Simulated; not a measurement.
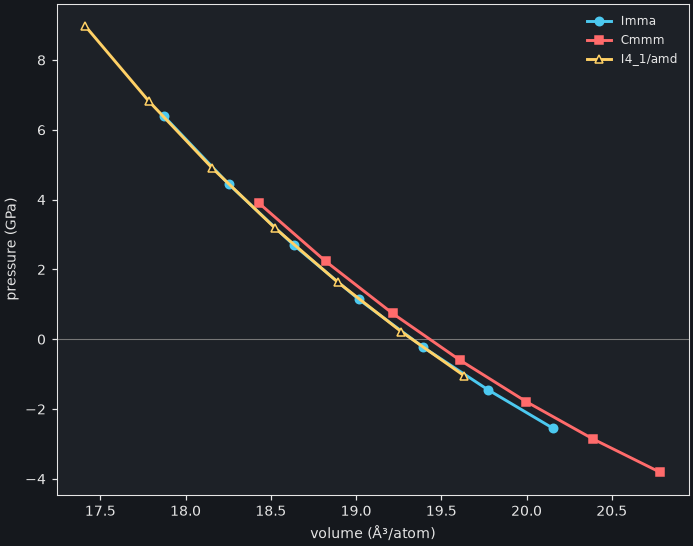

**Figure.** Pressure against volume, with one curve for each structure, for Ge.

Settings that differ: Imma: k mesh 11×11×11; Cmmm: k mesh 11×11×10; I4_1/amd: k mesh 11×11×11.

The fitted equilibrium volumes, smallest first, are I4_1/amd 19.327, Imma 19.329, Cmmm 19.427 Å³/atom. The fitted bulk moduli, smallest first, are Cmmm 65.7, Imma 67.5, I4_1/amd 68.6 GPa. For Imma, the pressure falls from 6.39 GPa at volume 17.87 Å³/atom to −2.55 GPa at 20.16 Å³/atom, and changes sign near 19.33 Å³/atom. For Cmmm, the pressure falls from 3.90 GPa at volume 18.43 Å³/atom to −3.81 GPa at 20.78 Å³/atom, and changes sign near 19.43 Å³/atom. For I4_1/amd, the pressure falls from 8.97 GPa at volume 17.41 Å³/atom to −1.05 GPa at 19.64 Å³/atom, and changes sign near 19.33 Å³/atom.

How it was computed, with an electronic-structure code: plane-wave DFT, no spin polarisation; energies at scaled volumes of the given cell, shape and fractions fixed, counted from the fit's minimum, third-order Birch-Murnaghan fit. Level: PBE.

occupations Fermi–Dirac; smearing width 0.05 eV; potentials built-in PAW; wave cutoff 420 eV; density cutoff 1680 eV.

Limits of the calculation: the atomic fractions, and in a volume scan the shape, are frozen while scaling, which makes layered, chain and framework solids too stiff.

Cost: 3 timed runs behind this (PBE equation of state) took 10 to 25 s of wall time each, on 1 to 2 threads of various Arm Neoverse and Intel Xeon processors. The hosts were shared, and the program was a development build.
